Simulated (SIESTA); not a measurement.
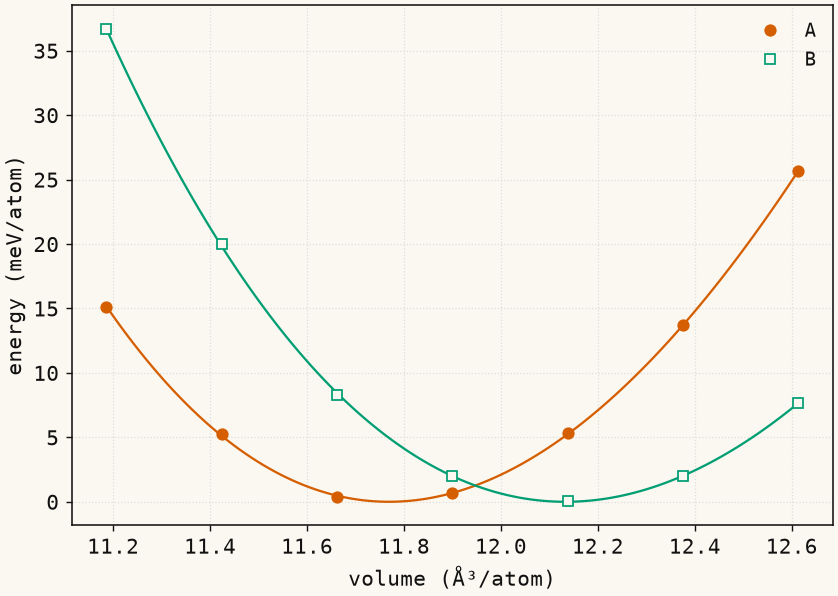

The figure compares two calculations of the energy against volume, each curve from its own zero. The first is for ZnO, space group P6_3mc (No. 186).

The cell holds 4 atoms.

Calculation (SIESTA 5.4.2): DFT in numerical atomic orbitals with pseudopotentials, no spin polarisation; energies at scaled volumes of the given cell, shape and fractions fixed, counted from the fit's minimum, third-order Birch-Murnaghan fit. Level: PBEsol with D4.

```
         setting                          value
          k mesh                          9×9×5
     occupations                    Fermi–Dirac
  smearing width                        0.05 eV
      potentials     PseudoDojo 0.4 standard NC
program settings  basis DZP, mesh cutoff 800 Ry
```

In the second, the level changes from PBEsol with D4 to revPBE with D4.

Which of A and B is the second calculation, and what did the change do?

Answer. B. The equilibrium volume rises from 11.77 to 12.13 Å³/atom (+3.1 %) and the bulk modulus falls from 154 to 138 GPa (−10 %).

For both, limits of the calculation: short basis over semicore shells; valence orbitals made in semicore potential; shape and atomic fractions are frozen while scaling, which makes layered, chain and framework solids too stiff.

V0 and the bulk modulus come from third-order Birch–Murnaghan fits.

Wall times with 4 atoms in the input: PBEsol+D4 equation of state, 3.9 min; revPBE+D4 equation of state, 4.2 min. They ran on one thread of Arm Neoverse V1. The times give a sense of scale, and aren't a controlled comparison. The hosts were shared with other jobs.
